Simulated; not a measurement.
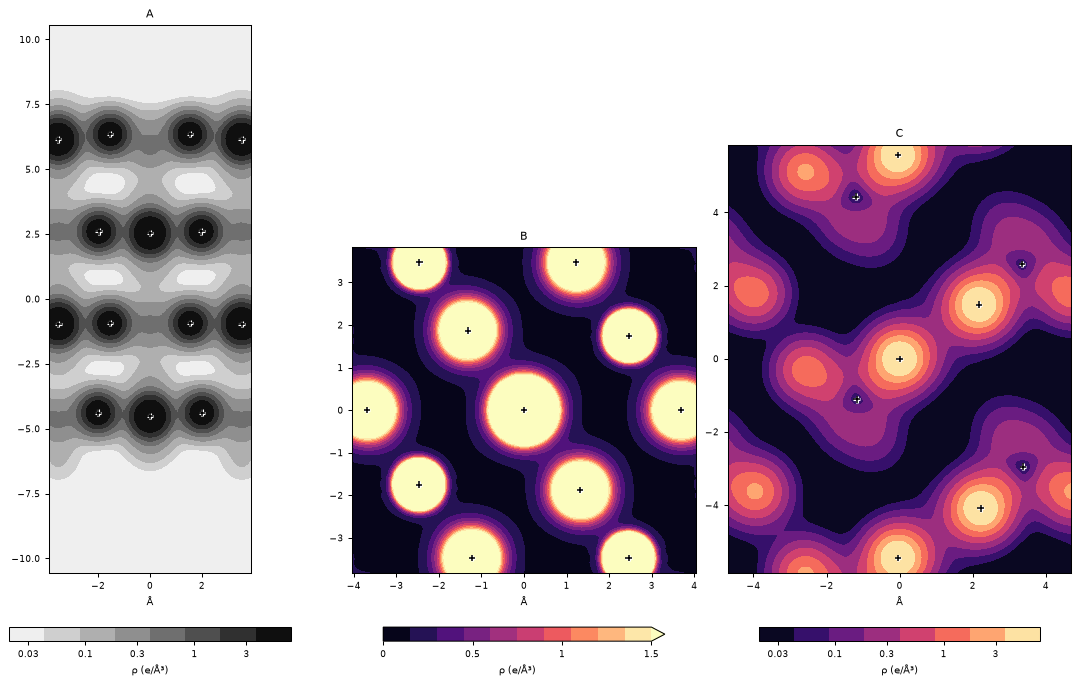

The valence pseudo-density of 3 systems, each on a plane through atoms (crosses mark nuclei in the plane).

All numbers below come from DFT PBE, scalar-relativistic, plane waves, PAW.

System 1: Si$_{11}$O$_{24}$ (cell with a defect), the (110) plane of the calculation cell. Spin-polarised.

```
Si O
1.0
     2.51002    4.34748   -5.50947
     2.51002    4.34748    5.50947
     7.53006   -4.34748    0.00000
Si O
11 24
Direct
  0.00953 0.00953 0.50000
  0.26174 0.26174 0.00000
  0.51380 0.51380 0.50000
  0.03447 0.69793 0.26288
  0.28234 0.95274 0.76300
  0.53605 0.20546 0.26095
  0.79091 0.45435 0.76007
  0.95274 0.28234 0.23700
  0.20546 0.53605 0.73905
  0.45435 0.79091 0.23993
  0.69793 0.03447 0.73712
  0.77025 0.57578 0.91846
  0.01831 0.81178 0.42171
  0.27018 0.06405 0.92232
  0.52129 0.31829 0.41933
  0.29437 0.41958 0.87197
  0.54155 0.67602 0.37529
  0.78795 0.90643 0.86773
  0.04200 0.16463 0.36971
  0.99943 0.45453 0.70473
  0.24538 0.71063 0.20694
  0.48996 0.96341 0.70321
  0.74464 0.20849 0.20658
  0.06405 0.27018 0.07768
  0.31829 0.52129 0.58067
  0.57578 0.77025 0.08154
  0.81178 0.01831 0.57829
  0.96341 0.48996 0.29679
  0.20849 0.74464 0.79342
  0.45453 0.99943 0.29527
  0.71063 0.24538 0.79306
  0.90643 0.78795 0.13227
  0.16463 0.04200 0.63029
  0.41958 0.29437 0.12803
  0.67602 0.54155 0.62471
```

System 2: Mg$_{15}$CdO$_{16}$ (cell charge −1, with a compensating background) (cell with a defect), the (101̄) plane of the calculation cell. Spin-polarised.

```yaml
crystal:
  lattice:
    - [-4.25359, 4.25359, -4.25359]
    - [4.25359, 4.25359, 4.25359]
    - [4.25359, -4.25359, -4.25359]
  atoms:
    - { symbol: Cd, position: [0.24997, 0.74955, 0.00021] }
    - { symbol: Mg, position: [0.99848, 0.00092, 0.00014] }
    - { symbol: Mg, position: [0.50138, 0.74952, 0.74873] }
    - { symbol: Mg, position: [0.74990, 0.24947, 0.00016] }
    - { symbol: Mg, position: [0.24990, 0.00085, 0.74866] }
    - { symbol: Mg, position: [0.50131, 0.49795, 0.00006] }
    - { symbol: Mg, position: [0.99851, 0.24662, 0.74870] }
    - { symbol: Mg, position: [0.74994, 0.74947, 0.50013] }
    - { symbol: Mg, position: [0.50139, 0.00084, 0.50299] }
    - { symbol: Mg, position: [0.74700, 0.49798, 0.74866] }
    - { symbol: Mg, position: [0.99844, 0.74945, 0.25155] }
    - { symbol: Mg, position: [0.24993, 0.24947, 0.50014] }
    - { symbol: Mg, position: [0.99845, 0.49802, 0.49725] }
    - { symbol: Mg, position: [0.75284, 0.00092, 0.25157] }
    - { symbol: Mg, position: [0.50130, 0.25233, 0.25158] }
    - { symbol: Mg, position: [0.24993, 0.49805, 0.25157] }
    - { symbol: O, position: [0.24981, 0.48028, 0.73114] }
    - { symbol: O, position: [0.98088, 0.74931, 0.73095] }
    - { symbol: O, position: [0.49991, 0.49946, 0.50018] }
    - { symbol: O, position: [0.74997, 0.99943, 0.75013] }
    - { symbol: O, position: [0.24984, 0.74939, 0.50003] }
    - { symbol: O, position: [0.49988, 0.24941, 0.75006] }
    - { symbol: O, position: [0.99986, 0.99938, 0.50005] }
    - { symbol: O, position: [0.74982, 0.49938, 0.25004] }
    - { symbol: O, position: [0.51887, 0.74944, 0.26926] }
    - { symbol: O, position: [0.74982, 0.24936, 0.50002] }
    - { symbol: O, position: [0.98082, 0.48036, 0.00004] }
    - { symbol: O, position: [0.24983, 0.01857, 0.26905] }
    - { symbol: O, position: [0.99987, 0.24946, 0.25013] }
    - { symbol: O, position: [0.74988, 0.74939, 0.00012] }
    - { symbol: O, position: [0.51891, 0.01831, 0.99989] }
    - { symbol: O, position: [0.24992, 0.24942, 0.00012] }
```

System 3: WO$_{2}$ (slab), the (100) plane of the calculation cell, a cut from vacuum to vacuum. 

### Match each panel to its system.

Panel A is system 3, WO$_{2}$: the plane holds W and O. Panel B is system 2, Mg$_{15}$CdO$_{16}$: the plane holds Cd, Mg and O. Mg–O (1.96 Å): ρ is about 0.45 e/Å³ halfway. Panel C is system 1, Si$_{11}$O$_{24}$: the plane holds Si and O. Si–O (1.63 Å): the density is about 1.2 e/Å³ at the midpoint.

Run times: 3 timed runs behind this (PBE relaxation; inputs of 24 to 35 atoms) took 80 s to 22 min of wall time each, on 2 to 4 threads of Intel Xeon at 2.5 GHz (Skylake/Cascade Lake). Launch command of the longest: `dft run input.yaml --threads 2 --pin off --max-ram 5120MiB --backend cpu --events-out ev --progress --plain --runs-dir out`. The hosts were shared, so the times are rough. The program was a development build.
